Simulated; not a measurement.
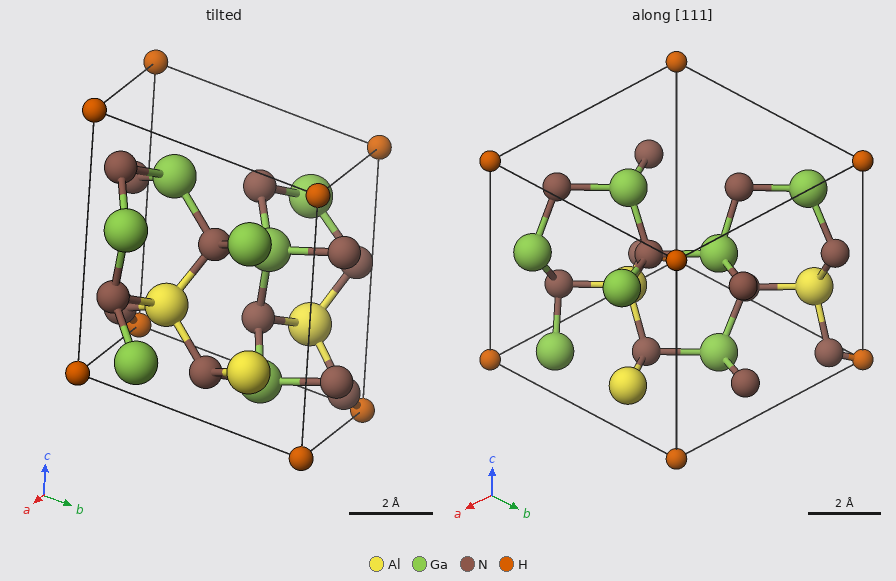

An orthographic ball-and-stick view of the structure, slightly off an axis and along [111]. The edges of the simulation cell are marked. Cell: a = 6.098 Å, b = 6.098 Å, c = 6.389 Å, α = 105.16°, β = 105.23°, γ = 116.80°.

Summary of the structure:

- The material is Al$_{2}$Ga$_{6}$HN$_{8}$.
- The cell has no symmetry but its translations (space group P1).
- Atoms per cell: 17 (2 Al, 6 Ga, 1 H, 8 N).
- The Al atoms are each bonded to four N in a distorted tetrahedral arrangement at about 1.9 Å. The H atoms are each bonded to one N at about 1.0 Å.
- The bonds build a three-dimensional framework.

The model was built from a structure listed in the Materials Project, repeated into a supercell with a point defect put in. Later steps of the study changed the cell or its atoms. A calculation with the program used it as input.

The PBE path search behind this (17 atoms in its input) took 6 min of wall time on 4 threads of AMD EPYC (Zen 3), with a peak memory of 1.1 GiB. The host was shared, and the program was a development build.
